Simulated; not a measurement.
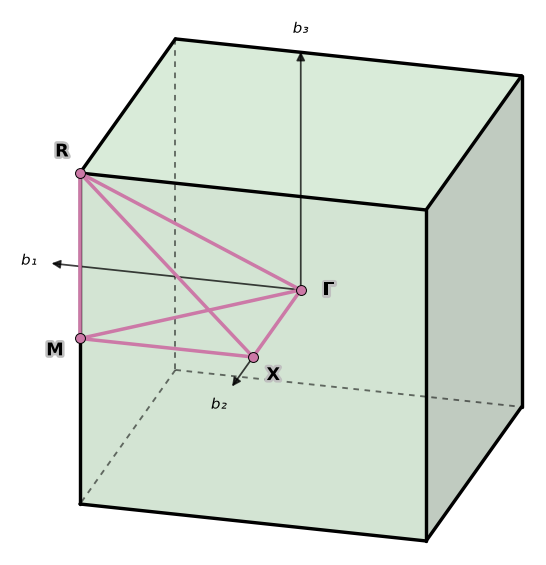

The figure shows the first Brillouin zone with its special points and a band path. Crystal: YTl, a calculation's input that goes back to an entry of the Crystallography Open Database (an earlier step may have relaxed or displaced it). Geometry calculated from the standardised cell; symmetry tolerance 0.002 Å.

Labels and path follow the convention of Hinuma et al. (2017), as computed by seekpath; the arrows show the directions of the reciprocal primitive vectors b₁, b₂, b₃.

Question: Name the Bravais lattice of the crystal.

Answer: A simple cubic lattice (cP; extended symbol cP2). The zone is a cube: 6 faces (6 with 4 edges), 12 edges, 8 vertices.

Question: Write the standard path through the labelled points.

Answer: Γ–X–M–Γ–R–X | R–M

A run of the r2SCAN single point behind this (2 atoms in its input) took 18 s of wall time on one thread of Arm Neoverse V2, with a peak memory of 0.48 GiB. The host was shared, and the program was a development build.
